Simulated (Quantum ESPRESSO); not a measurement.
Projected density-of-states run, with input and output: NiSi2 (part 2 of 2)

NiSi2 (Fm-3m, 3 atoms in the cell); Kohn-Sham DFT of a periodic cell, PBEsol, GBRV 1.5 PBEsol, spin-polarised (Quantum ESPRESSO 7.5); cutoff 612.26 eV, 6×6×6 k-mesh, fermi-dirac of 0.05 eV, collinear spins. The structure derives from an entry of the Crystallography Open Database.

Geometry of the input (Å; fractional positions):
```
0.0000  2.7030  2.7030
2.7030  0.0000  2.7030
2.7030  2.7030  0.0000
Ni 0.0000  0.0000  0.0000
Si 0.7500  0.7500  0.7500
Si 0.2500  0.2500  0.2500
```

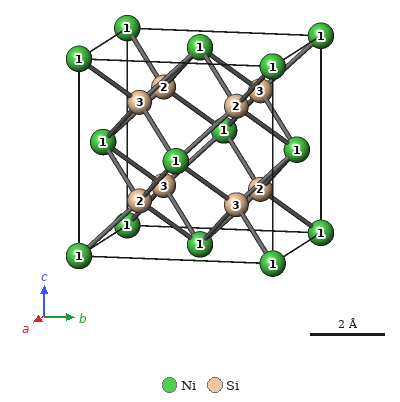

*The structure as given in the input (ball-and-stick view of the cell 4 times as large as that of the calculation, set on its symmetry axes, seen slightly off an axis; atoms are numbered from 1 in the order of the input). An atom can appear more than once, as a periodic image.*

### Output, continued
```
     total energy              =    -362.30409411 Ry
     estimated scf accuracy    <       0.00000003 Ry

     total magnetization       =    -0.00 Bohr mag/cell
     absolute magnetization    =     0.00 Bohr mag/cell

     iteration # 25     ecut=    45.00 Ry     beta= 0.30
     Davidson diagonalization with overlap
     ethr =  1.00E-10,  avg # of iterations =  3.4

     total energy              =    -362.30409411 Ry
     estimated scf accuracy    <       0.00000002 Ry

     total magnetization       =    -0.00 Bohr mag/cell
     absolute magnetization    =     0.00 Bohr mag/cell

     iteration # 26     ecut=    45.00 Ry     beta= 0.30
     Davidson diagonalization with overlap
     ethr =  8.70E-11,  avg # of iterations =  2.0

     Magnetic moment per site  (integrated on atomic sphere of radius R)
     atom   1 (R=0.253)  charge= 16.5874  magn=  0.0000
     atom   2 (R=0.253)  charge=  1.7599  magn=  0.0000
     atom   3 (R=0.253)  charge=  1.7599  magn=  0.0000

     End of self-consistent calculation

 ------ SPIN UP ------------

          k = 0.0000 0.0000 0.0000 (  1363 PWs)   bands (ev):

   -91.2635 -51.8151 -51.8151 -51.8151  -0.8087   7.8575   7.8575   7.8575
     9.5662   9.5662  12.7707  14.8088  14.8088  14.8088  15.3090  15.3090
    15.3090  17.7564  17.7564  17.7564  20.0175  20.0175  22.0116

          k = 0.1179 0.1179-0.1179 (  1369 PWs)   bands (ev):

   -91.2635 -51.8154 -51.8152 -51.8152  -0.3973   7.0542   7.9810   7.9810
     9.5033   9.5033  11.6503  13.6042  13.6042  13.7575  16.0006  16.0006
    16.9970  17.4700  17.4700  17.9867  22.1305  22.1305  23.8393

          k = 0.2357 0.2357-0.2357 (  1362 PWs)   bands (ev):

   -91.2635 -51.8159 -51.8152 -51.8152   0.8051   5.0668   8.2056   8.2056
     9.5411   9.5411   9.8811  12.3158  12.3158  14.5019  15.1754  15.1754
    16.0448  19.8041  19.8041  20.4514  25.5672  25.5672  26.8444

          k =-0.3536-0.3536 0.3536 (  1380 PWs)   bands (ev):

   -91.2635 -51.8162 -51.8153 -51.8153   2.4312   3.0354   8.2795   8.2795
     9.3461   9.7528   9.7528  11.6132  11.6132  14.7939  14.8991  14.8991
    15.6712  22.2275  22.2275  22.9932  24.1304  24.1585  24.1585

          k = 0.2357 0.0000-0.0000 (  1371 PWs)   bands (ev):

   -91.2635 -51.8154 -51.8152 -51.8152  -0.2604   7.1624   7.9141   7.9141
     9.1923   9.6657  12.3395  12.3395  12.7052  13.1012  15.5492  16.4432
    18.0929  18.0929  18.8644  18.8644  20.1674  22.8634  24.1935

          k = 0.3536 0.1179-0.1179 (  1353 PWs)   bands (ev):

   -91.2635 -51.8158 -51.8153 -51.8153   0.6784   5.9026   8.0637   8.0752
     8.8302   9.7497  10.1512  11.3558  11.7913  13.4097  16.1060  17.1358
    17.2067  17.9542  21.0794  21.3205  22.6349  25.1956  26.8385

          k =-0.2357-0.4714 0.4714 (  1356 PWs)   bands (ev):

   -91.2635 -51.8161 -51.8155 -51.8154   2.3113   3.8113   7.8029   8.3195
     8.7266   9.5828   9.7281  10.8673  10.9882  13.6699  16.0590  17.0082
    17.7532  18.8233  22.4875  23.0089  24.4826  24.6642  26.8793

          k =-0.1179-0.3536 0.3536 (  1355 PWs)   bands (ev):

   -91.2635 -51.8160 -51.8155 -51.8153   1.7075   4.4977   7.5088   8.5254
     9.1662   9.2339   9.8286  10.5460  11.8625  14.1155  15.5326  16.2382
    18.5059  19.5915  19.9014  22.1402  24.6442  25.1118  27.7097

          k = 0.0000-0.2357 0.2357 (  1366 PWs)   bands (ev):

   -91.2635 -51.8156 -51.8153 -51.8152   0.2785   6.2498   7.7032   8.3036
     9.2167   9.6452  10.6217  11.1588  13.4292  15.0418  15.1263  15.2051
    17.4842  18.0919  18.7449  21.1331  21.6821  25.4175  25.9290

          k = 0.4714 0.0000-0.0000 (  1347 PWs)   bands (ev):

   -91.2635 -51.8159 -51.8154 -51.8154   1.3339   6.1555   7.4051   8.1668
     8.1668   9.8705  10.2467  10.4139  10.4139  12.6878  14.6316  19.7968
    19.7968  19.9471  20.5493  23.1632  23.1632  25.0907  26.6661

          k =-0.1179-0.5893 0.5893 (  1358 PWs)   bands (ev):

   -91.2635 -51.8161 -51.8156 -51.8155   2.6678   5.1194   6.1532   8.1064
     8.4339   9.5198   9.6292  10.2043  10.3009  13.0909  15.4791  18.4094
    19.7273  21.2536  23.0161  23.5044  24.1984  25.8136  26.2181

          k =-0.0000-0.4714 0.4714 (  1360 PWs)   bands (ev):

   -91.2635 -51.8159 -51.8159 -51.8154   3.2768   4.0618   6.0195   8.2793
     8.7338   9.1301   9.8130  10.1253  10.8270  13.4928  16.9759  18.2660
    18.4676  20.7137  20.8297  21.4276  24.7826  27.4493  27.8547

          k =-0.7071 0.0000 0.0000 (  1362 PWs)   bands (ev):

   -91.2635 -51.8162 -51.8155 -51.8155   3.2161   4.9777   5.7552   8.5293
     8.5293   9.4747   9.4747   9.6165   9.9757  12.6913  14.4189  20.8025
    21.3679  21.3679  22.8294  24.0763  24.0763  27.3162  27.8456

          k =-0.2357-0.4714 0.7071 (  1360 PWs)   bands (ev):

   -91.2635 -51.8159 -51.8156 -51.8154   1.8396   5.1933   7.2258   7.8162
     8.6908   9.4087   9.9220  10.1792  11.1688  14.1433  15.6570  16.7854
    18.8929  20.2570  21.6149  22.3175  23.8037  25.1402  27.0841

          k =-0.1179-0.3536 0.5893 (  1358 PWs)   bands (ev):

   -91.2635 -51.8160 -51.8157 -51.8154   3.4451   3.7453   6.9364   7.0413
     8.9532   9.4362   9.6362  10.1496  10.7831  14.6793  15.2402  18.6728
    18.8412  19.8930  20.3536  24.1074  24.9811  26.0577  26.2238

          k =-0.7071 0.2357 0.0000 (  1368 PWs)   bands (ev):

   -91.2635 -51.8160 -51.8157 -51.8155   3.6417   4.7911   5.4837   6.9814
     9.1212   9.4386   9.4759   9.8974  10.5316  13.8725  16.0887  17.1085
    20.2350  21.4361  22.5366  23.8283  24.6600  26.0658  26.5167

 ------ SPIN DOWN ----------

          k = 0.0000 0.0000 0.0000 (  1363 PWs)   bands (ev):

   -91.2634 -51.8150 -51.8150 -51.8150  -0.8087   7.8575   7.8575   7.8575
     9.5662   9.5662  12.7707  14.8088  14.8088  14.8088  15.3090  15.3090
    15.3090  17.7564  17.7564  17.7564  20.0175  20.0175  22.0117

          k = 0.1179 0.1179-0.1179 (  1369 PWs)   bands (ev):

   -91.2634 -51.8153 -51.8151 -51.8151  -0.3973   7.0542   7.9810   7.9810
     9.5033   9.5033  11.6503  13.6042  13.6042  13.7575  16.0006  16.0006
    16.9971  17.4701  17.4701  17.9868  22.1305  22.1305  23.8393

          k = 0.2357 0.2357-0.2357 (  1362 PWs)   bands (ev):

   -91.2634 -51.8159 -51.8152 -51.8152   0.8051   5.0668   8.2056   8.2056
     9.5411   9.5411   9.8812  12.3158  12.3158  14.5020  15.1755  15.1755
    16.0448  19.8041  19.8041  20.4514  25.5672  25.5672  26.8445

          k =-0.3536-0.3536 0.3536 (  1380 PWs)   bands (ev):

   -91.2634 -51.8161 -51.8152 -51.8152   2.4311   3.0354   8.2795   8.2795
     9.3461   9.7528   9.7528  11.6132  11.6132  14.7939  14.8992  14.8992
    15.6712  22.2275  22.2275  22.9932  24.1304  24.1585  24.1585

          k = 0.2357 0.0000-0.0000 (  1371 PWs)   bands (ev):

   -91.2634 -51.8153 -51.8152 -51.8152  -0.2604   7.1624   7.9141   7.9141
     9.1923   9.6657  12.3395  12.3395  12.7052  13.1011  15.5493  16.4432
    18.0929  18.0929  18.8644  18.8644  20.1675  22.8634  24.1936

          k = 0.3536 0.1179-0.1179 (  1353 PWs)   bands (ev):

   -91.2634 -51.8157 -51.8153 -51.8153   0.6784   5.9026   8.0637   8.0752
     8.8302   9.7497  10.1512  11.3559  11.7913  13.4097  16.1060  17.1359
    17.2068  17.9543  21.0795  21.3205  22.6349  25.1956  26.8385

          k =-0.2357-0.4714 0.4714 (  1356 PWs)   bands (ev):

   -91.2634 -51.8160 -51.8154 -51.8153   2.3113   3.8113   7.8029   8.3195
     8.7266   9.5829   9.7281  10.8673  10.9882  13.6699  16.0590  17.0082
    17.7532  18.8233  22.4875  23.0089  24.4826  24.6643  26.8793

          k =-0.1179-0.3536 0.3536 (  1355 PWs)   bands (ev):

   -91.2634 -51.8159 -51.8154 -51.8152   1.7075   4.4977   7.5088   8.5254
     9.1662   9.2339   9.8286  10.5460  11.8625  14.1155  15.5326  16.2382
    18.5059  19.5915  19.9014  22.1402  24.6442  25.1118  27.7097

          k = 0.0000-0.2357 0.2357 (  1366 PWs)   bands (ev):

   -91.2634 -51.8156 -51.8153 -51.8151   0.2785   6.2498   7.7032   8.3036
     9.2167   9.6452  10.6217  11.1588  13.4291  15.0418  15.1263  15.2051
    17.4842  18.0919  18.7449  21.1331  21.6821  25.4175  25.9290

          k = 0.4714 0.0000-0.0000 (  1347 PWs)   bands (ev):

   -91.2634 -51.8159 -51.8154 -51.8154   1.3339   6.1555   7.4051   8.1668
     8.1668   9.8705  10.2467  10.4139  10.4139  12.6878  14.6316  19.7969
    19.7969  19.9471  20.5493  23.1632  23.1632  25.0908  26.6661

          k =-0.1179-0.5893 0.5893 (  1358 PWs)   bands (ev):

   -91.2634 -51.8160 -51.8155 -51.8154   2.6678   5.1194   6.1532   8.1064
     8.4339   9.5198   9.6292  10.2044  10.3009  13.0909  15.4791  18.4094
    19.7273  21.2536  23.0161  23.5044  24.1984  25.8136  26.2181

          k =-0.0000-0.4714 0.4714 (  1360 PWs)   bands (ev):

   -91.2634 -51.8158 -51.8158 -51.8153   3.2768   4.0618   6.0195   8.2793
     8.7338   9.1301   9.8130  10.1253  10.8270  13.4928  16.9759  18.2660
    18.4676  20.7138  20.8297  21.4276  24.7826  27.4493  27.8547

          k =-0.7071 0.0000 0.0000 (  1362 PWs)   bands (ev):

   -91.2634 -51.8161 -51.8155 -51.8155   3.2161   4.9777   5.7552   8.5293
     8.5293   9.4747   9.4747   9.6165   9.9758  12.6914  14.4189  20.8025
    21.3679  21.3679  22.8294  24.0763  24.0763  27.3162  27.8459

          k =-0.2357-0.4714 0.7071 (  1360 PWs)   bands (ev):

   -91.2634 -51.8159 -51.8155 -51.8153   1.8396   5.1933   7.2259   7.8162
     8.6908   9.4087   9.9220  10.1793  11.1689  14.1433  15.6570  16.7854
    18.8929  20.2570  21.6149  22.3175  23.8037  25.1402  27.0841

          k =-0.1179-0.3536 0.5893 (  1358 PWs)   bands (ev):

   -91.2634 -51.8159 -51.8157 -51.8154   3.4450   3.7453   6.9364   7.0413
     8.9532   9.4362   9.6362  10.1497  10.7831  14.6794  15.2402  18.6728
    18.8412  19.8931  20.3536  24.1074  24.9811  26.0577  26.2238

          k =-0.7071 0.2357 0.0000 (  1368 PWs)   bands (ev):

   -91.2634 -51.8160 -51.8156 -51.8155   3.6417   4.7911   5.4837   6.9814
     9.1212   9.4386   9.4760   9.8974  10.5316  13.8726  16.0888  17.1085
    20.2350  21.4362  22.5366  23.8283  24.6600  26.0659  26.5167

     the Fermi energy is    13.1343 ev

!    total energy              =    -362.30409412 Ry
     estimated scf accuracy    <          1.7E-10 Ry
     smearing contrib. (-TS)   =      -0.00066016 Ry
     internal energy E=F+TS    =    -362.30343396 Ry

     The total energy is F=E-TS. E is the sum of the following terms:
     one-electron contribution =    -290.80364801 Ry
     hartree contribution      =     158.25851304 Ry
     xc contribution           =     -43.96483511 Ry
     ewald contribution        =    -185.79346389 Ry

     total magnetization       =     0.00 Bohr mag/cell
     absolute magnetization    =     0.00 Bohr mag/cell

     convergence has been achieved in  26 iterations

     Forces acting on atoms (cartesian axes, Ry/au):

     atom    1 type  1   force =    -0.00000000   -0.00000000    0.00000000
     atom    2 type  2   force =     0.00000000    0.00000000    0.00000000
     atom    3 type  2   force =     0.00000000    0.00000000    0.00000000

     Total force =     0.000000     Total SCF correction =     0.000000

     Computing stress (Cartesian axis) and pressure

          total   stress  (Ry/bohr**3)                   (kbar)     P=       -7.70
  -0.00005233  -0.00000000  -0.00000000           -7.70       -0.00       -0.00
  -0.00000000  -0.00005233  -0.00000000           -0.00       -7.70       -0.00
  -0.00000000  -0.00000000  -0.00005233           -0.00       -0.00       -7.70

=------------------------------------------------------------------------------=
   JOB DONE.
=------------------------------------------------------------------------------=
```

### File projwfc.out
```
This program is part of the open-source Quantum ESPRESSO suite
     for quantum simulation of materials; please cite
         "P. Giannozzi et al., J. Phys.:Condens. Matter 21 395502 (2009);
         "P. Giannozzi et al., J. Phys.:Condens. Matter 29 465901 (2017);
         "P. Giannozzi et al., J. Chem. Phys. 152 154105 (2020);
          URL
     in publications or presentations arising from this work. More details at

     ./tmp/pwscf.save/

     IMPORTANT: XC functional enforced from input :
     Exchange-correlation= PBESOL
                           (   1   4  10   8   0   0   0)
     Any further DFT definition will be discarded
     Please, verify this is what you really want

     G-vector sticks info
     --------------------
     sticks:   dense  smooth     PW     G-vecs:    dense   smooth      PW
     Sum        1285     649    199                30731    10969    1917

     Using Slab Decomposition

     Check: negative core charge=   -0.000002

     Optimized tetrahedron method (read from file)
     [opt_tetra]  Optimized tetrahedron method is used.

     Calling projwave ....
     Subspace diagonalization in iterative solution of the eigenvalue problem:
     a serial algorithm will be used

  Problem Sizes
  natomwfc =           21
  nbnd     =           23
  nkstot   =           70
  npwx     =         1372
  nkb      =           54

     Atomic states used for projection
     (read from pseudopotential files):

     state #   1: atom   1 (Ni ), wfc  1 (l=0 m= 1)
     state #   2: atom   1 (Ni ), wfc  2 (l=1 m= 1)
     state #   3: atom   1 (Ni ), wfc  2 (l=1 m= 2)
     state #   4: atom   1 (Ni ), wfc  2 (l=1 m= 3)
     state #   5: atom   1 (Ni ), wfc  3 (l=2 m= 1)
     state #   6: atom   1 (Ni ), wfc  3 (l=2 m= 2)
     state #   7: atom   1 (Ni ), wfc  3 (l=2 m= 3)
     state #   8: atom   1 (Ni ), wfc  3 (l=2 m= 4)
     state #   9: atom   1 (Ni ), wfc  3 (l=2 m= 5)
     state #  10: atom   1 (Ni ), wfc  4 (l=0 m= 1)
     state #  11: atom   1 (Ni ), wfc  5 (l=1 m= 1)
     state #  12: atom   1 (Ni ), wfc  5 (l=1 m= 2)
     state #  13: atom   1 (Ni ), wfc  5 (l=1 m= 3)
     state #  14: atom   2 (Si ), wfc  1 (l=0 m= 1)
     state #  15: atom   2 (Si ), wfc  2 (l=1 m= 1)
     state #  16: atom   2 (Si ), wfc  2 (l=1 m= 2)
     state #  17: atom   2 (Si ), wfc  2 (l=1 m= 3)
     state #  18: atom   3 (Si ), wfc  1 (l=0 m= 1)
     state #  19: atom   3 (Si ), wfc  2 (l=1 m= 1)
     state #  20: atom   3 (Si ), wfc  2 (l=1 m= 2)
     state #  21: atom   3 (Si ), wfc  2 (l=1 m= 3)

[... projections at each k point ...]
Lowdin Charges:

     Atom #   1: total charge =  19.1113, s =  2.5390, p =  7.8804, d =  8.6918,
                 spin up      =   9.5556, s =  1.2695,
                 spin up      =   9.5556, p =  3.9402, pz=  1.3134, px=  1.3134, py=  1.3134,
                 spin up      =   9.5556, d =  4.3459, dz2=  0.9171, dxz=  0.8372, dyz=  0.8372, dx2-y2=  0.9171, dxy=  0.8372,
                 spin down    =   9.5556, s =  1.2695,
                 spin down    =   9.5556, p =  3.9402, pz=  1.3134, px=  1.3134, py=  1.3134,
                 spin down    =   9.5556, d =  4.3459, dz2=  0.9171, dxz=  0.8372, dyz=  0.8372, dx2-y2=  0.9171, dxy=  0.8372,
                 polarization =   0.0000, s = -0.0000, p = -0.0000, d =  0.0000,
     Atom #   2: total charge =   3.3348, s =  1.0257, p =  2.3090, d =  0.0000,
                 spin up      =   1.6674, s =  0.5129,
                 spin up      =   1.6674, p =  1.1545, pz=  0.3848, px=  0.3848, py=  0.3848,
                 spin up      =   1.6674, d =  0.0000, dz2=  0.0000, dxz=  0.0000, dyz=  0.0000, dx2-y2=  0.0000, dxy=  0.0000,
                 spin down    =   1.6674, s =  0.5129,
                 spin down    =   1.6674, p =  1.1545, pz=  0.3848, px=  0.3848, py=  0.3848,
                 spin down    =   1.6674, d =  0.0000, dz2=  0.0000, dxz=  0.0000, dyz=  0.0000, dx2-y2=  0.0000, dxy=  0.0000,
                 polarization =   0.0000, s =  0.0000, p =  0.0000, d =  0.0000,
     Atom #   3: total charge =   3.3348, s =  1.0257, p =  2.3090, d =  0.0000,
                 spin up      =   1.6674, s =  0.5129,
                 spin up      =   1.6674, p =  1.1545, pz=  0.3848, px=  0.3848, py=  0.3848,
                 spin up      =   1.6674, d =  0.0000, dz2=  0.0000, dxz=  0.0000, dyz=  0.0000, dx2-y2=  0.0000, dxy=  0.0000,
                 spin down    =   1.6674, s =  0.5129,
                 spin down    =   1.6674, p =  1.1545, pz=  0.3848, px=  0.3848, py=  0.3848,
                 spin down    =   1.6674, d =  0.0000, dz2=  0.0000, dxz=  0.0000, dyz=  0.0000, dx2-y2=  0.0000, dxy=  0.0000,
                 polarization =   0.0000, s =  0.0000, p =  0.0000, d =  0.0000,
     Spilling Parameter:   0.0084

=------------------------------------------------------------------------------=
   JOB DONE.
=------------------------------------------------------------------------------=
```

### Key numbers

- outcome: converged
- space group (tolerance 0.01 Å): Fm-3m (225)
- electrons treated: 26
- free energy: −4929.3983 eV
- Fermi energy: 13.134 eV
- gap on the k-point mesh: none (metallic)
- net moment of the cell: 0.00 μB
- integrated absolute moment: 0.00 μB
- pressure: −0.77 GPa
- largest force (length of the vector): under 0.001 eV/Å
- hardware: 2 threads of Arm Neoverse V2, 24 GiB of memory available, shared host
- wall time: 38 s (CPU time 73 s)
- peak memory: 0.24 GiB

### Remarks

Points of doubt noted for this run: coarse mesh.
